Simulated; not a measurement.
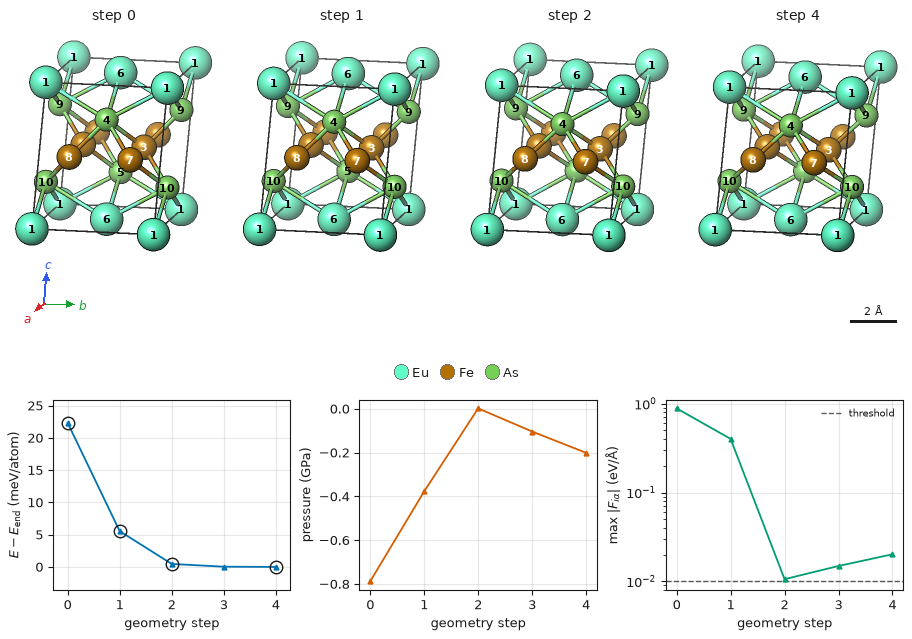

Frames of a relaxation of solid EuFe₂As₂ (built on the EuFe2As2-type type), marked on the history of the run. Style: ball-and-stick. Shown: the reduced cell, slightly off an axis. Lengths and directions refer to the drawn axes.

Computed with DFT PBE, scalar-relativistic, plane waves, PAW.

The input:
```yaml
crystal:
  lattice:
    - [0.0, 2.7346933262, 6.0068890237]
    - [5.4697162418, 2.7346933262, 6.0068890237]
    - [5.4697162418, 5.4693866525, 0.0]
  atoms:
    - { symbol: Eu, position: [1.0, 1.0, 0.0], spin: 7.36 }
    - { symbol: Fe, position: [0.75, 0.75, 1.0], spin: 2.33 }
    - { symbol: Fe, position: [0.25, 0.25, 0.0], spin: 2.33 }
    - { symbol: As, position: [0.3713269882, 0.3713269882, 0.1286730118] }
    - { symbol: As, position: [0.6286730118, 0.6286730118, 0.8713269882] }
    - { symbol: Eu, position: [1.0, 1.0, 0.5], spin: -7.36 }
    - { symbol: Fe, position: [0.75, 0.75, 0.5], spin: -2.33 }
    - { symbol: Fe, position: [0.25, 0.25, 0.5], spin: -2.33 }
    - { symbol: As, position: [0.3713269882, 0.3713269882, 0.6286730118] }
    - { symbol: As, position: [0.6286730118, 0.6286730118, 0.3713269882] }
basis:
  ecutwfc: 420
  ecutrho_ratio: 4
kpoints:
  mp_grid: { grid: [8, 8, 4] }
hamiltonian:
  xc: pbe
scf:
  occupations: { method: gaussian, width: 0.05 }
  lower_state_search: "off"
output:
  forces: true
  stress: true
  eigenvalues: true
  populations: true
magnetization:
  spin_polarized: true
relax:
  f_tol: 0.01
  max_steps: 40
  cell: { stress_tol: 0.1, fix: [volume] }
checkpoint:
  read: start.run
  write: ck
  compress: false
  write_wavefunctions: false
  write_every: 100000
```

Launched with:
```bash
dft run input.yaml --threads 4 --pin off --max-ram 7168MiB --backend cpu --events-out ev --progress --plain --runs-dir out
```

### Describe the path.

The run was cut off at its time limit before the relaxation converged, so the last structure is only a point on the way. The largest moves relative to the cell, 0.097 Å, are those of As4, As5, As9 and As10. As5 goes along [1 0 2]. Largest moves by element: As 0.097 Å, Fe 0.005 Å. Eu stays in place. The drawn cell changes at constant volume: a 5.469 → 5.613 Å (+2.6 %), b 5.470 → 5.513 Å (+0.8 %), c 6.600 → 6.454 Å (−2.2 %), β 114.5° → 115.9°. Some distances before and after: As4–Eu6 3.141 → 3.226 Å, As4–Fe7 2.422 → 2.365 Å, Eu1–As4 3.142 → 3.183 Å. Bond angles that change, for instance: As4–Fe8–As9 106.0° → 112.6°, As4–Fe8–As10 111.2° → 107.2°, As9–Fe8–As10 111.2° → 108.4°. Within 0.06 Å the space group is I4/mmm at the start and Fmmm at the end; at a tighter tolerance it can be lower. The energy falls by 22.3 meV per atom in 4 geometry steps. The largest force component goes from 0.89 to 0.02 eV/Å. Pressure: −0.79 GPa at the start and −0.20 GPa at the end. From step 0 to 1: As atoms move most (0.05 Å), energy −16.8 meV per atom. From step 1 to 2: As atoms move most (0.04 Å), energy −5.1 meV per atom. From step 2 to 4: energy −0.5 meV per atom.

Limits of the set-up: 4f states are treated without a Hubbard U.

Cost: the PBE fixed-volume relaxation behind this (10 atoms in its input) was stopped at its time limit after 9.6 min of wall time on 4 threads of Arm Neoverse V1, with a peak memory of 2.5 GiB. The host was shared with other jobs. The program was a development build.
